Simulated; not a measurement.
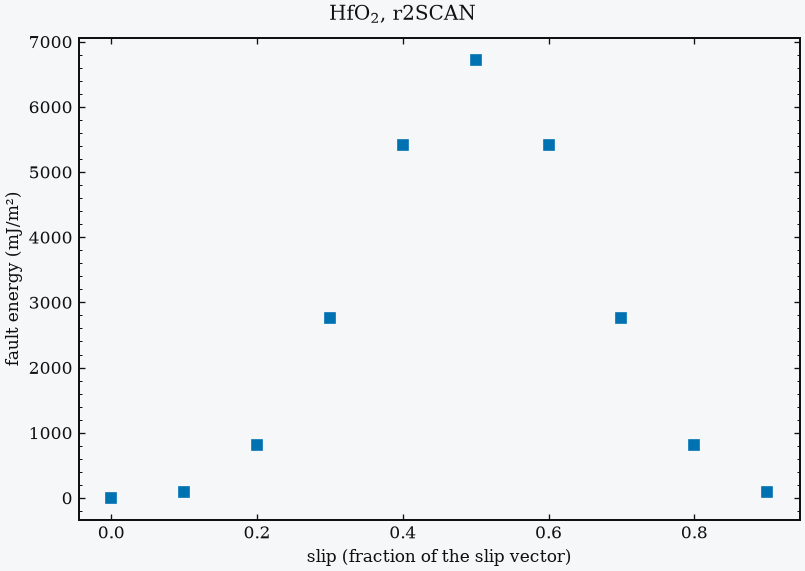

The figure shows the fault energy against slip for HfO₂, space group P4_2/nmc (No. 137).

Starting cell:
```yaml
crystal:
  lattice:
    - [-3.57682, 0.00000, 0.00000]
    - [0.00000, -3.57682, 0.00000]
    - [0.00000, 0.00000, 10.40535]
  atoms:
    - { symbol: Hf, position: [0.50000, 0.50000, 0.95095] }
    - { symbol: Hf, position: [0.50000, 0.50000, 0.45095] }
    - { symbol: Hf, position: [0.00000, 0.00000, 0.70095] }
    - { symbol: Hf, position: [0.00000, 0.00000, 0.20095] }
    - { symbol: O, position: [0.00000, 0.50000, 0.04903] }
    - { symbol: O, position: [0.00000, 0.50000, 0.54903] }
    - { symbol: O, position: [0.50000, 0.00000, 0.10287] }
    - { symbol: O, position: [0.50000, 0.00000, 0.60287] }
    - { symbol: O, position: [0.50000, 0.00000, 0.85287] }
    - { symbol: O, position: [0.50000, 0.00000, 0.35287] }
    - { symbol: O, position: [0.00000, 0.50000, 0.79903] }
    - { symbol: O, position: [0.00000, 0.50000, 0.29903] }
```

Method: rigid slide of a crystal across a plane by tilting cell vector c, one fault a cell, unrelaxed, by plane-wave density functional theory with PAW datasets, free energies less that of the undisturbed cell; scalar-relativistic. Level: r2SCAN, no spin polarisation.

wave cutoff 500 eV; k mesh 6×6×3; occupations Gaussian; smearing width 0.05 eV; k shift (0, 0, 0) (mesh steps); start relaxed; height of the cut 0 (fraction of cell vector c); slip vector (0, 1) (multiples of cell vectors a and b).

The points at slip 0.6, 0.7, 0.8 and 0.9 follow from computed ones by symmetry.

Q: How high is the barrier to slip, and is there a metastable fault?

A: The highest fault energy among the points, the barrier to rigid slip along this vector, is 6730 mJ/m² at slip 0.5; no local minimum, hence no metastable fault, shows among the points.

Q: What does the calculation give for the spacing at cut?

A: 1.02 Å.

Keep in mind: atoms far too close at some points of the scan; odd k mesh can miss points on the zone edge.

Timing: 6 of the runs behind this (r2SCAN single point; inputs of 12 atoms) took 16 to 53 s of wall time each (median 39 s), on 2 threads of virtual AMD Turin (Zen 5). Launch command: `dft run input.yaml --threads 2 --pin off --max-ram 5120MiB --backend cpu --events-out ev --progress --plain --runs-dir out`. The hosts were shared with other jobs. The program was a development build.
